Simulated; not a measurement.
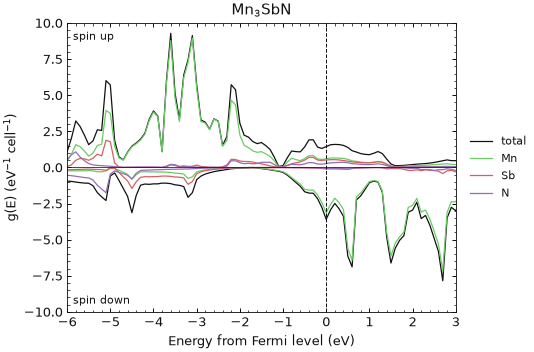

Describe the figure.

Density of states of Mn$_{3}$SbN, space group Pm-3m, 5 atoms in the cell. Method: DFT r2SCAN, scalar-relativistic, plane waves, PAW, spin-polarised, 8×8×8 k mesh, 500 eV cutoff, Gaussian smearing of 0.1 eV. Energies are counted from the Fermi level. The partial curves are projected on Löwdin-orthogonalised atomic shells. Spin-down states are drawn negative.

It is a metal. The density of states at the Fermi level is about 4.3 per eV and cell (mean within 0.25 eV), or 0.85 per atom. By projected weight, the states within 0.3 eV of the Fermi level are Mn (75 %) and Sb (15 %). At the Fermi level spin up gives about 1.5 and spin down about 2.8 states per eV, a polarisation (up − down)/(up + down) of about −0.3. The two spin channels differ: the cell has a net moment of 11.6 μB, with spin up in the majority.

The run may have settled in a state above the lowest, so this need not be the ground state. A lower state was found for this cell.

Timing: the run behind this (5 atoms in its input, 2 SCF iterations) needed 78 s (wall time) on one thread of Intel Xeon Platinum 8488C (Sapphire Rapids). The host was shared, and the program was a development build.
